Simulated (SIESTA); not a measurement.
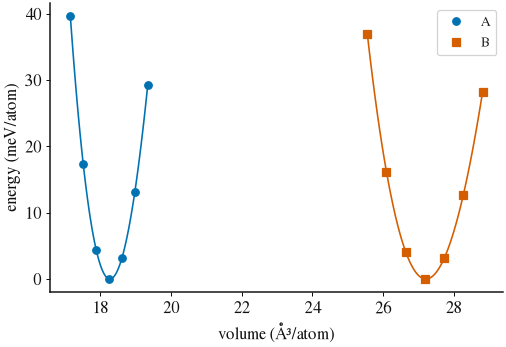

The figure compares two calculations of the energy against volume, each curve from its own zero. The first is for Te₂W, space group P6_3/mmc (No. 194).

The cell holds 6 atoms.

Computed with SIESTA 5.4.2: DFT in numerical atomic orbitals with pseudopotentials, no spin polarisation; energies at scaled volumes of the given cell, shape and fractions fixed, counted from the fit's minimum, third-order Birch-Murnaghan fit. Level: PBEsol.

k mesh 7×7×2; occupations Fermi–Dirac; smearing width 0.05 eV; potentials PseudoDojo 0.4 standard, converted to PSML, two zetas on semicore shells; program settings basis DZP, mesh cutoff 800 Ry.

In the second, Te is replaced by S on all its sites, which gives WS₂ in the same structure. The second calculation uses k mesh 10×10×3.

Which of A and B is the second calculation, and what did the change do?

Answer. A. The equilibrium volume falls from 27.21 to 18.27 Å³/atom (−33 %) and the bulk modulus rises from 105 to 165 GPa (+57 %).

For both, limits of the calculation: mulliken charges of long orbitals; short basis over semicore shells; the atomic fractions, and in a volume scan the shape, are frozen while scaling, which makes layered, chain and framework solids too stiff.

V0 and the bulk modulus come from third-order Birch–Murnaghan fits.

Timing: of two timed runs behind this (PBEsol equation of state; inputs of 6 atoms), the shorter took 9.7 min of wall time and the longer 15 min, on one thread of Intel Xeon 6975P-C (Granite Rapids) or Intel Xeon Platinum 8259CL (Skylake/Cascade Lake). The hosts were shared, so the times are rough.
